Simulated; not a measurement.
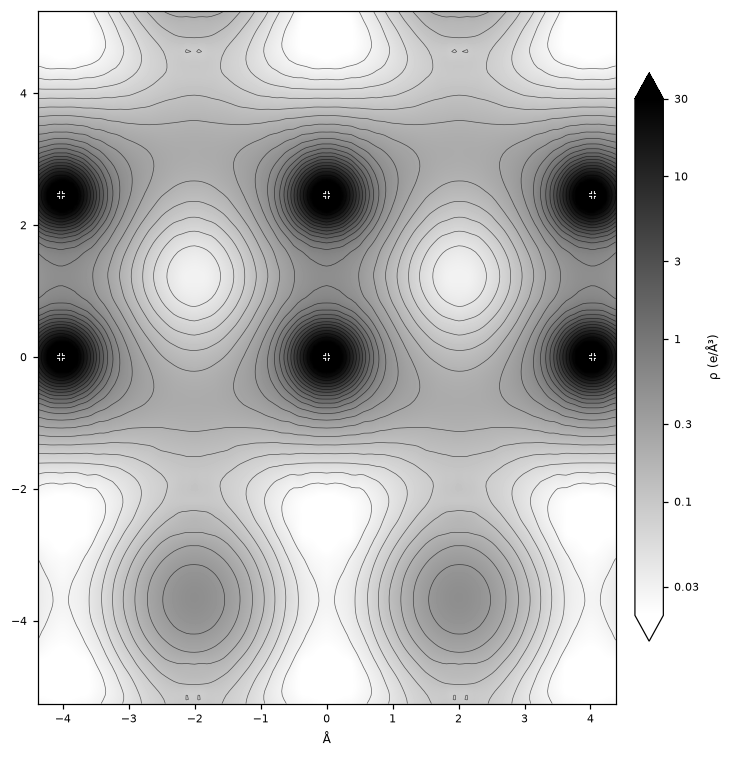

The valence electron density on a plane through atoms (crosses mark nuclei in the plane).

Computed with DFT, HSE06, plane waves, PAW.

Candidates:
A. Mg3Sb2, a = 4.47 Å, b = 4.57 Å, c = 7.24 Å, α = 90.00°, β = 90.00°, γ = 117.90°. Space group P-1; started from the measured structure prototype, which need not be the ambient phase; changed on purpose from its base cell (shear xy strain +4.9%).
B. Ge, a = 4.03 Å, b = 4.03 Å, c = 9.81 Å, α = 90.00°, β = 90.00°, γ = 120.00°. Space group R-3m; started from the diamond prototype, which need not be the ambient phase; changed on purpose from its base cell (epitaxial 111 strain +0.5%).

### Which system is this?

Candidate B: Ge on the (010) plane of the conventional cell, which holds Ge. Ge–Ge (2.46 Å): ρ is about 0.52 e/Å³ halfway.

Time and hardware: of two timed runs behind this (HSE06 single point; inputs of 2 to 5 atoms), the shorter took 43 s of wall time and the longer 2.1 min, on 4 threads of Arm Neoverse V1. The hosts were shared with other jobs. The program was a development build.
